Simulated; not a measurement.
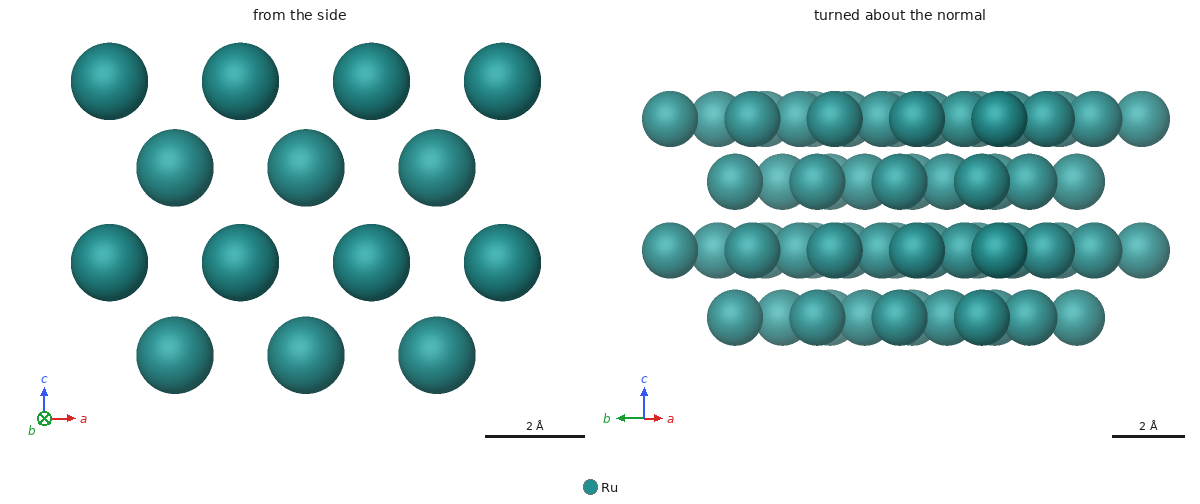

A spheres-only picture of a periodic slab, seen from the side and turned about the normal. The surface normal points up in side views; the vacuum is left out. 3×4 cells are drawn in the plane, with atoms at the edges repeated.

The cell holds 4 Ru. The slab was cut from bulk Ru (Fm-3m).

What is its extent along the surface normal?

Answer. About 6 Å from the lowest to the highest atom.

Go down through the slab and list the planes.

Answer. Four planes: Ru / Ru / Ru / Ru.

Give the Miller indices of the face.

Answer. (1 0 0).

Calculation details: unnamed code, DFT PBEsol, scalar-relativistic, plane waves, PAW; 420 eV cutoff, an 11×11×1 k-point grid, Gaussian smearing of 0.1 eV, no spin polarisation.

Give the work function of each face.

Answer. 5.08 eV at the top and 5.04 eV at the bottom.

The initial geometry was a structure based on an entry of the Crystallography Open Database, from which, or from its relaxed cell, a slab was cut. The atoms were relaxed in a fixed cell with DFT PBEsol, scalar-relativistic, plane waves, PAW, but for two held in place.

Some atoms or directions were held in place while the rest relaxed, and force components of up to 1.1 eV/Å remain.

Time and hardware: a run of the PBEsol relaxation behind this (4 atoms in its input) needed 47 s on one thread (processor not recorded). The program was a development build.
